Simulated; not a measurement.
## Geometry relaxation of SiO2

- system: SiO2 (P4₂/mnm, 6 atoms in the cell)
- method: DFT PBE, scalar-relativistic, plane waves, PAW, no spin polarisation

The structure derives from a Materials Project entry. It belongs to a series of runs on one base structure; here: volume × 0.94, shape and atoms relaxed. Figures and captions count atoms from 1; the log counts them from 0 in places.

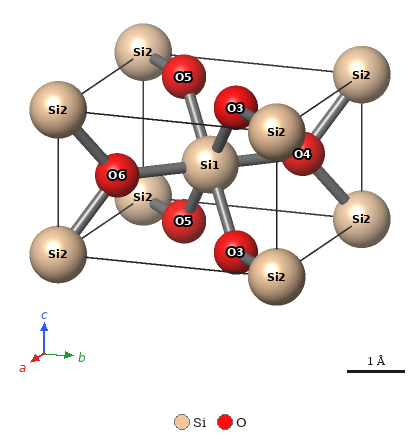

The starting structure (ball-and-stick view of the cell of the calculation, seen slightly off an axis; atoms are numbered from 1 in the order of the input).

## Input
```yaml
crystal:
  lattice:
    - [4.1400690849, 0.0, 0.0]
    - [0.0, 4.1400690849, 0.0]
    - [0.0, 0.0, 2.647755851]
  atoms:
    - { symbol: Si, position: [0.5, 0.5, 0.5] }
    - { symbol: Si, position: [0.0, 0.0, 0.0] }
    - { symbol: O, position: [0.6943554671, 0.6943554671, 0.0] }
    - { symbol: O, position: [0.1943554671, 0.8056445329, 0.5] }
    - { symbol: O, position: [0.3056445329, 0.3056445329, 0.0] }
    - { symbol: O, position: [0.8056445329, 0.1943554671, 0.5] }
basis:
  ecutwfc: 420
kpoints:
  mp_grid: { grid: [6, 6, 8] }
hamiltonian:
  xc: pbe
scf:
  occupations: { method: gaussian, width: 0.02 }
output:
  forces: true
  stress: true
  eigenvalues: true
relax:
  adjacent_minimum: "off"
  f_tol: 0.01
  max_steps: 30
  cell: { stress_tol: 0.1, fix: [volume] }
```

## Output
```
Engine: dft, x86_64-unknown-linux-gnu
Pseudopotentials: kind: paw
Pseudopotential: Si, paw, valence charge 4, recommended cutoff 420 eV (normal), Si.paw
Pseudopotential: O, paw, valence charge 6, recommended cutoff 420 eV (normal), O.paw
Functional definition: PBE
  parameter kappa = 0.804
  parameter beta = 0.06672455060314922
  exchange = pbe_x(kappa = kappa, mu = beta*pi^2/3)
  correlation = pbe_c(beta = beta)
Crystal: 6 atoms, lattice volume = 45.383 Å³
Basis set: ecut = 420 eV, 889 PW (Γ), exchange–correlation on 60×60×36 points (8 copies of the dense FFT grid, shifted against one another)
Bands: 22, of which v1, the nominal top of the filled ones, is band 16 counted from 1 (15 counted from 0)
Symmetry: 16 space group operations
Space group: P42/mnm (ITA 136), of the structure as read, at distance tolerance 3.6e-5 Å
k-points: 50 of 288
Non-local potential: Si, projectors of the file, l = 0: 2, l = 1: 2, l = 2: 2
Non-local potential: O, projectors of the file, l = 0: 2, l = 1: 2, l = 2: 1
PAW form: soft (Blöchl's): semilocal exchange-correlation on the pseudo side does not see the compensation charge
PAW one-centre angular grid: Si, 110 points (default); XC on 64 Gauss nodes
PAW one-centre angular grid: O, 110 points (default); XC on 64 Gauss nodes
Initial density: superposition of atomic densities (neutral atoms: chi_scale 0, normalization atom), corrected by the library's trained network
Initial wavefunctions: pseudopotential atomic-orbital guess
Functional: x = pbe(κ = 0.804, μ = 0.2195149727645171), c = pbe(β = 0.06672455060314922)
SCF iter   1: F=—  HF=-3546.853940 eV  |F-HF|=—  |Δ(HF+E_count)|=         —  Δρ=3.62e-3  dr2=2.44e-3  ethr=1.77e-3  ⟨swp⟩=6.3  Hψ=6082  notcnv=0
preconditioner: auto → none  [insulator: Δε(μ)=6.069 eV  Ē_g=19.200 eV  σ=0.020 eV  W_gap=1.00  n_scr=10 (ndim 8)  ℏωp=31.2 eV  f_vac=0.000  D(μ)=0.00/eV (n_scr^D=0)  ε∞_Penn≈3.6]
SCF iter   2: F=—  HF=-3546.854330 eV  |F-HF|=—  |Δ(HF+E_count)|=   3.90e-4  Δρ=1.66e-3  dr2=4.32e-4  ethr=7.61e-6  ⟨swp⟩=2.1  Hψ=2476  notcnv=0  defer=87
SCF iter   3: F=—  HF=-3546.854367 eV  |F-HF|=—  |Δ(HF+E_count)|=   3.64e-5  Δρ=7.49e-4  dr2=6.21e-5  ethr=1.35e-6  ⟨swp⟩=2.1  Hψ=1610  notcnv=0  defer=87
SCF iter   4: F=—  HF=-3546.854286 eV  |F-HF|=—  |Δ(HF+E_count)|=   8.11e-5  Δρ=2.70e-4  dr2=8.86e-6  ethr=1.94e-7  ⟨swp⟩=2.1  Hψ=1816  notcnv=0  defer=87
SCF iter   5: F=—  HF=-3546.854294 eV  |F-HF|=—  |Δ(HF+E_count)|=   8.04e-6  Δρ=5.11e-5  dr2=3.47e-7  ethr=2.77e-8  ⟨swp⟩=2.6  Hψ=1883  notcnv=0  defer=87
SCF iter   6: F=-3546.854294 eV  HF=-3546.854294 eV  |F-HF|=1.86e-9  |Δ(HF+E_count)|=   3.17e-7  Δρ=4.72e-6  dr2=3.10e-9  ethr=3.13e-10  ⟨swp⟩=8.3  Hψ=5150  notcnv=0
SCF 1 converged in 6 iterations: F = -3546.854294 eV  dr2 = 3.10e-9
  greatest PAW one-centre occupation: 0.862 electrons in one spin orbital (limit 2), on the O atom at site 5 (counted from 0), in its partial waves of l = 0
relax step   1: F+E_penalty+E_count = -3546.85429401 eV  Δ(F+E_penalty+E_count) = +0.000e0 eV  max|allowed force component| = 1.483e-1 eV/Å  Δτ_max = 0.0000 Å  P = +19.835 GPa  Ω = 45.383 Å³  fix = [volume]  reactions: volume +19.835 GPa  (6 SCF iters, dr2 threshold 1.00e-7 eV, accepted)
Initial density: handed on by an earlier stage of this run
Initial wavefunctions: those handed on with the density
iter 1 solved again at ethr=3.21e-7 eV; its pass at ethr=3.10e-3 eV (dr2=1.03e-4 eV) is discarded
SCF iter   1: F=—  HF=-3546.855982 eV  |F-HF|=—  |Δ(HF+E_count)|=         —  Δρ=5.78e-4  dr2=1.10e-4  ethr=3.21e-7  ⟨swp⟩=2.8  Hψ=5695  notcnv=0
preconditioner: auto → none  [insulator: Δε(μ)=6.052 eV  Ē_g=19.187 eV  σ=0.020 eV  W_gap=1.00  n_scr=10 (ndim 8)  ℏωp=31.2 eV  f_vac=0.000  D(μ)=0.00/eV (n_scr^D=0)  ε∞_Penn≈3.6]
SCF iter   2: F=—  HF=-3546.855806 eV  |F-HF|=—  |Δ(HF+E_count)|=   1.77e-4  Δρ=2.13e-4  dr2=9.54e-6  ethr=3.21e-7  ⟨swp⟩=2.5  Hψ=1854  notcnv=0
SCF iter   3: F=-3546.855804 eV  HF=-3546.855804 eV  |F-HF|=3.52e-8  |Δ(HF+E_count)|=   2.14e-6  Δρ=5.13e-5  dr2=2.97e-7  ethr=1.87e-9  ⟨swp⟩=4.1  Hψ=5690  notcnv=0
SCF 2 converged in 3 iterations: F = -3546.855804 eV  dr2 = 2.97e-7
relax step   2: F+E_penalty+E_count = -3546.85580366 eV  Δ(F+E_penalty+E_count) = -1.510e-3 eV  max|allowed force component| = 1.100e-1 eV/Å  Δτ_max = 0.0016 Å  P = +19.644 GPa  Ω = 45.383 Å³  energy of the carried Pulay correction = +2.495e-15 eV  fix = [volume]  reactions: volume +19.644 GPa  (3 SCF iters, dr2 threshold 6.00e-7 eV, accepted)
iter 1 solved again at ethr=3.80e-6 eV; its pass at ethr=3.10e-3 eV (dr2=1.22e-3 eV) is discarded
SCF iter   1: F=—  HF=-3546.858947 eV  |F-HF|=—  |Δ(HF+E_count)|=         —  Δρ=1.99e-3  dr2=1.32e-3  ethr=3.80e-6  ⟨swp⟩=2.4  Hψ=5948  notcnv=0
preconditioner: auto → none  [insulator: Δε(μ)=6.006 eV  Ē_g=19.166 eV  σ=0.020 eV  W_gap=1.00  n_scr=10 (ndim 8)  ℏωp=31.2 eV  f_vac=0.000  D(μ)=0.00/eV (n_scr^D=0)  ε∞_Penn≈3.6]
SCF iter   2: F=—  HF=-3546.858450 eV  |F-HF|=—  |Δ(HF+E_count)|=   4.97e-4  Δρ=7.56e-4  dr2=1.27e-4  ethr=3.80e-6  ⟨swp⟩=2.7  Hψ=1923  notcnv=0
SCF iter   3: F=—  HF=-3546.858285 eV  |F-HF|=—  |Δ(HF+E_count)|=   1.65e-4  Δρ=1.73e-4  dr2=3.81e-6  ethr=3.97e-7  ⟨swp⟩=2.9  Hψ=1982  notcnv=0
SCF iter   4: F=—  HF=-3546.858285 eV  |F-HF|=—  |Δ(HF+E_count)|=   6.07e-7  Δρ=4.73e-5  dr2=6.47e-7  ethr=1.87e-9  ⟨swp⟩=6.9  Hψ=5179  notcnv=0
SCF iter   5: F=-3546.858285 eV  HF=-3546.858285 eV  |F-HF|=2.20e-9  |Δ(HF+E_count)|=   2.13e-7  Δρ=7.17e-6  dr2=5.61e-9  ethr=1.87e-9  ⟨swp⟩=4.9  Hψ=4497  notcnv=0
SCF 3 converged in 5 iterations: F = -3546.858285 eV  dr2 = 5.61e-9
relax step   3: F+E_penalty+E_count = -3546.85828519 eV  Δ(F+E_penalty+E_count) = -2.482e-3 eV  max|allowed force component| = 3.444e-3 eV/Å  Δτ_max = 0.0050 Å  P = +18.998 GPa  Ω = 45.383 Å³  energy of the carried Pulay correction = +9.980e-17 eV  fix = [volume]  reactions: volume +18.998 GPa  (5 SCF iters, dr2 threshold 6.00e-7 eV, accepted)
Basis set: ecut = 420 eV, 897 PW (Γ), exchange–correlation on 60×60×36 points (8 copies of the dense FFT grid, shifted against one another)
iter 1 solved again at ethr=1.82e-9 eV; its pass at ethr=3.10e-3 eV (dr2=5.81e-7 eV) is discarded
SCF iter   1: F=—  HF=-3546.858433 eV  |F-HF|=—  |Δ(HF+E_count)|=         —  Δρ=5.99e-5  dr2=8.68e-7  ethr=1.82e-9  ⟨swp⟩=3.1  Hψ=6155  notcnv=0
preconditioner: auto → none  [insulator: Δε(μ)=6.000 eV  Ē_g=19.166 eV  σ=0.020 eV  W_gap=1.00  n_scr=10 (ndim 8)  ℏωp=31.2 eV  f_vac=0.000  D(μ)=0.00/eV (n_scr^D=0)  ε∞_Penn≈3.6]
SCF iter   2: F=—  HF=-3546.858298 eV  |F-HF|=—  |Δ(HF+E_count)|=   1.34e-4  Δρ=2.74e-5  dr2=1.55e-7  ethr=1.82e-9  ⟨swp⟩=2.5  Hψ=1970  notcnv=0
SCF iter   3: F=-3546.858298 eV  HF=-3546.858298 eV  |F-HF|=5.05e-10  |Δ(HF+E_count)|=   1.71e-8  Δρ=2.79e-6  dr2=1.17e-9  ethr=2.54e-10  ⟨swp⟩=4.7  Hψ=3991  notcnv=0
SCF 4 converged in 3 iterations: F = -3546.858298 eV  dr2 = 1.17e-9
relax step   4: F+E_penalty+E_count = -3546.85829827 eV  Δ(F+E_penalty+E_count) = -1.308e-5 eV  max|allowed force component| = 1.616e-3 eV/Å  Δτ_max = 0.0000 Å  P = +18.984 GPa  Ω = 45.383 Å³  fix = [volume]  reactions: volume +18.984 GPa  (3 SCF iters, dr2 threshold 8.12e-8 eV, accepted)
Initial wavefunctions: pseudopotential atomic-orbital guess (no wavefunctions were taken with the density)
iter 1 solved again at ethr=1.85e-7 eV; its pass at ethr=3.10e-3 eV (dr2=5.91e-5 eV) is discarded
SCF iter   1: F=—  HF=-3546.858294 eV  |F-HF|=—  |Δ(HF+E_count)|=         —  Δρ=8.69e-5  dr2=1.38e-7  ethr=1.85e-7  ⟨swp⟩=3.0  Hψ=9214  notcnv=0
SCF iter   2: F=—  HF=-3546.858171 eV  |F-HF|=—  |Δ(HF+E_count)|=   1.23e-4  Δρ=4.36e-5  dr2=3.46e-8  ethr=4.30e-10  ⟨swp⟩=2.0  Hψ=1896  notcnv=0
SCF iter   3: F=—  HF=-3546.858176 eV  |F-HF|=—  |Δ(HF+E_count)|=   4.14e-6  Δρ=3.93e-6  dr2=4.75e-9  ethr=1.08e-10  ⟨swp⟩=2.2  Hψ=1852  notcnv=0
SCF iter   4: F=-3546.858176 eV  HF=-3546.858176 eV  |F-HF|=3.77e-10  |Δ(HF+E_count)|=   1.17e-9  Δρ=9.61e-7  dr2=1.35e-10  ethr=1.00e-12  ⟨swp⟩=3.6  Hψ=4711  notcnv=0
SCF 5 converged in 4 iterations: F = -3546.858176 eV  dr2 = 1.35e-10
relax step   5: F+E_penalty+E_count = -3546.85817556 eV  Δ(F+E_penalty+E_count) = +1.227e-4 eV  max|allowed force component| = 1.498e-3 eV/Å  Δτ_max = 0.0000 Å  P = +18.983 GPa  Ω = 45.383 Å³  fix = [volume]  reactions: volume +18.983 GPa  stress off target by 4.06e-2 GPa on what of the cell is left free  SCF on the basis re-selected at this cell (its energy is not comparable with the rows above)  (4 SCF iters)
```

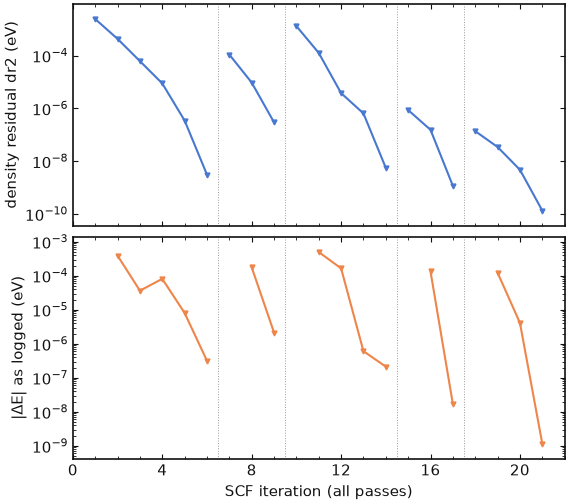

Convergence of the self-consistent field: density residual dr2 and size of the energy change against the SCF iteration. The dotted lines part the SCF passes of the relaxation: geometry steps, rejected trials and re-solves on a re-selected basis. The 5 passes take 3 to 6 iterations each, 21 in all.

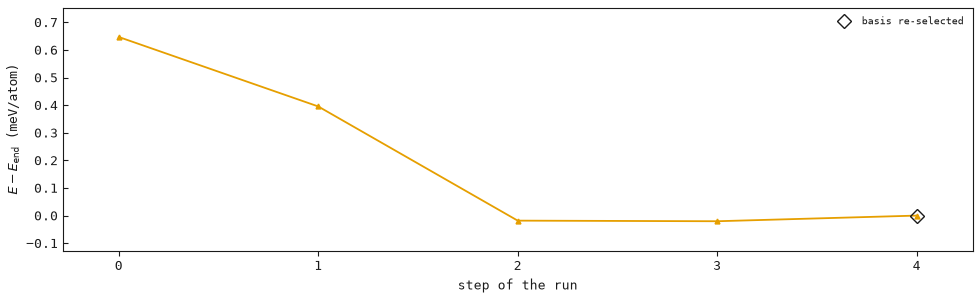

Progress of the relaxation, step by step (the first geometry is step 0 here and step 1 in the log). The largest moves relative to the cell, 0.007 Å, are those of O3, O4, O5 and O6. Si stays in place. Among the contacts that change: Si1–O4 1.790 → 1.780 Å, Si1–O3 1.746 → 1.752 Å. The space group stays P4_2/mnm (No. 136). The energy falls by 0.7 meV per atom in 3 geometry steps. Largest force component: 0.15 eV/Å at the start, 0.0015 eV/Å at the end. Pressure: 19.84 GPa at the start and 18.98 GPa at the end. A last SCF at the same geometry on a re-selected plane-wave basis shifts the energy by +0.0 meV per atom. (Atoms are counted from 1 in the order of the input.)

```
basis re-selected at this cell: Δ(F+E_penalty+E_count) = +1.227e-4 eV, ΔP = -0.001 GPa vs the last step (what re-selecting the basis moved, of the pressure what is left beyond the Pulay correction that the steps carried, after the strain that the cell walked since its last selection, with what the two solves' SCF thresholds leave and, on support functions, any second-order correction that the steps lacked; it is no measure of the basis error at this ecutwfc). This SCF's stress stands 4.06e-2 GPa from its target on what of the cell is left free (relax.cell.stress_tol is 1.00e-1 GPa) and its largest allowed force component is 1.50e-3 eV/Å (relax.f_tol is 1.00e-2 eV/Å): within both
SCF converged after 4 iterations
Free energy (F): -3546.858176 eV
Harris-Foulkes:  -3546.858176 eV  (|F-HF|=3.77e-10)
Internal energy: -3546.858176 eV  (E = F + TS)
E sigma→0 (E₀):  -3546.858176 eV
Fermi energy:    14.043933 eV
--- Per-component energies (eV) ---
  E_band       = 76.969633
  E_kinetic    = 820.078148
  E_local      = -1198.580735  (includes V_loc(G=0)·N_el)
  E_nonlocal   = 237.471670
  E_hartree    = 426.574741
  E_xc         = -413.449840
  E_vxc        = -481.617223  (∫ρ·V_xc dr)
  E_paw        = -1662.630148  (= ΣΔE_a)
  E_vpaw       = -153.541860  (= ΣTr[D̂ρ^β])
  E_aug_tail   = 0.010134  (compensation charges beyond the density's cutoff)
  E_ewald      = -1756.332145
  E_smearing   = -0.000000  (= −TS)
  E_closure    = 0.000000  (closes the sum)
  Σ components = -3546.858176   (vs F -3546.858176, Δ=0.00e0)
--- Forces (eV/Å), atoms counted from 1 ---
  atom   1  Si    -0.00000000     0.00000000     0.00000000
  atom   2  Si     0.00000000    -0.00000000     0.00000000
  atom   3  O     -0.00149802    -0.00149802     0.00000000
  atom   4  O     -0.00149802     0.00149802     0.00000000
  atom   5  O      0.00149802     0.00149802     0.00000000
  atom   6  O      0.00149802    -0.00149802     0.00000000
  max |Σ_I F_I| component: 0.00e0 eV/Å
--- Stress (GPa, compression-positive) ---
       18.962291       0.000000       0.000000
        0.000000      18.962291       0.000000
        0.000000       0.000000      19.023118
  P = ⅓ Tr σ = 18.9826 GPa (189.826 kbar)
--- Band table (eV; the first three rows and the last of 50) ---
  k-point 0: bands = ["-11.7909", "-8.0427", "-8.0427", "-7.6890", "-0.0939", "4.4667", "4.4667", "4.5411", "5.4765", "5.8606", "7.8134", "7.8134", "8.5434", "10.1348", "10.1348", "11.0441", "17.0437", "17.7854", "19.6496", "19.6496", "22.1906", "22.7486"]
  k-point 1: bands = ["-11.5789", "-7.9360", "-7.9360", "-7.6756", "-0.0113", "4.6412", "4.6412", "4.7728", "4.9244", "5.5526", "7.1200", "7.1200", "7.8342", "9.9752", "9.9752", "10.8368", "17.7564", "18.9041", "20.5578", "20.5578", "21.4871", "23.6010"]
  k-point 2: bands = ["-10.9694", "-7.7483", "-7.6610", "-7.6610", "0.1843", "4.0930", "4.4559", "5.1259", "5.1259", "5.4475", "5.7106", "5.7106", "6.6226", "9.4757", "9.4757", "10.1869", "18.8695", "21.0970", "21.3998", "22.5030", "22.5030", "24.7437"]
  k-point 49: bands = ["-8.6350", "-8.6350", "-7.4740", "-7.4740", "0.0531", "0.0531", "2.6403", "2.6403", "6.4301", "6.4301", "6.4919", "6.4919", "9.2913", "9.2913", "9.4154", "9.4154", "18.4781", "18.4781", "22.3749", "22.3749", "22.7812", "22.7812"]
--- Relaxed structure (4 steps of the walk, 4 accepted, 1 SCFs on fresh bases) ---
  F+E_penalty+E_count = -3546.85817556 eV   max|allowed force component| = 1.498e-3 eV/Å   (the final SCF, on the basis selected at the relaxed cell)
  cell:  # Å, volume = 45.3830 Å³
    - [4.132341779955216, 6.985546553443126e-36, 0.0]
    - [6.985546553443126e-36, 4.132341779955216, 0.0]
    - [0.0, 0.0, 2.6576674931898716]
  atoms:
    - { symbol: Si, position: [0.5, 0.5, 0.5] }
    - { symbol: Si, position: [3.491736169137519e-20, 6.124177890401351e-20, 0.0] }
    - { symbol: O, position: [0.6954823192199471, 0.6954823192199471, 0.0] }
    - { symbol: O, position: [0.1954823192199472, 0.8045176807800528, 0.5] }
    - { symbol: O, position: [0.3045176807800528, 0.3045176807800528, 0.0] }
    - { symbol: O, position: [0.8045176807800528, 0.1954823192199472, 0.5] }
```

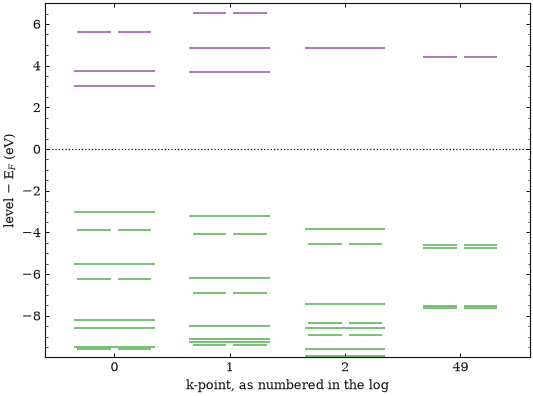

Kohn–Sham levels near the Fermi level (dotted) at the few k-points that the log prints; levels within 0.02 eV of each other stand side by side. Among these points the highest filled and lowest empty levels are 6.00 eV apart, which is the gap on the mesh.

## Summary

```tsv
quantity	value
outcome	converged
space group (tolerance 0.01 Å)	P4₂/mnm (136)
electrons treated	32
free energy	−3546.8582 eV
Fermi energy	14.044 eV
gap on the k-point mesh	6.00 eV
pressure	18.98 GPa
final volume	45.38 Å³
largest force (length of the vector) at the end	0.002 eV/Å
final cell	a = 4.132 Å, b = 4.132 Å, c = 2.658 Å, α = 90.00°, β = 90.00°, γ = 90.00°
hardware	1 thread of an x86-64 CPU, shared host
wall time	17 s
peak memory	0.41 GiB
```

The cell is under a pressure of 19.0 GPa at this level, so it is not at its volume of zero pressure.
